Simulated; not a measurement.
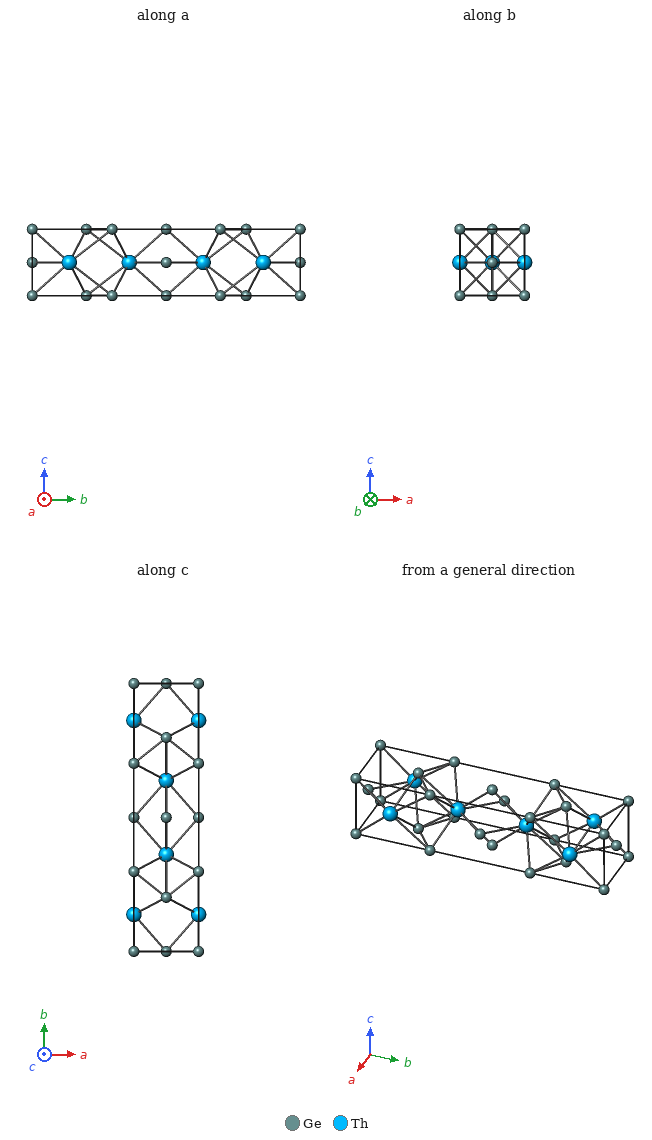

An orthographic ball-and-stick view of the structure, along the a axis, along the b axis, along the c axis and from a general direction. The frame is the conventional unit cell; atoms at its boundary are shown with their periodic copies.

Size of the cell: a = 4.115 Å, b = 17.035 Å, c = 4.224 Å, α = 90.00°, β = 90.00°, γ = 90.00°.

Contacts drawn as bonds: Ge–Ge up to 2.78 Å, Ge–Th up to 3.96 Å (cut-off distances).

> Formula?

ThGe2. The cell holds 4 Th, 8 Ge, counting shared atoms by their share.

> Lattice type?

Base-centred orthorhombic.

> Which space group does it belong to?

Cmmm (No. 65), with Ge on 4i, Ge on 2c, Ge on 2a and Th on 4j.

> What surrounds each Th atom?

Ten Ge at about 3.1 to 3.4 Å.

> How far does the bonding extend?

The bonds build a three-dimensional framework.

It goes back to a structure listed in the Materials Project. It was relaxed with the program, DFT PBE, scalar-relativistic, plane waves, PAW under a constraint or pressure on the cell, so some stress remains.

Time and hardware: the PBE fixed-volume relaxation behind this (6 atoms in its input) took 43 s of wall time on 2 threads of Intel Xeon Platinum 8259CL (Skylake/Cascade Lake), with a peak memory of 0.64 GiB. The host was shared, so the time is rough. The program was a development build.
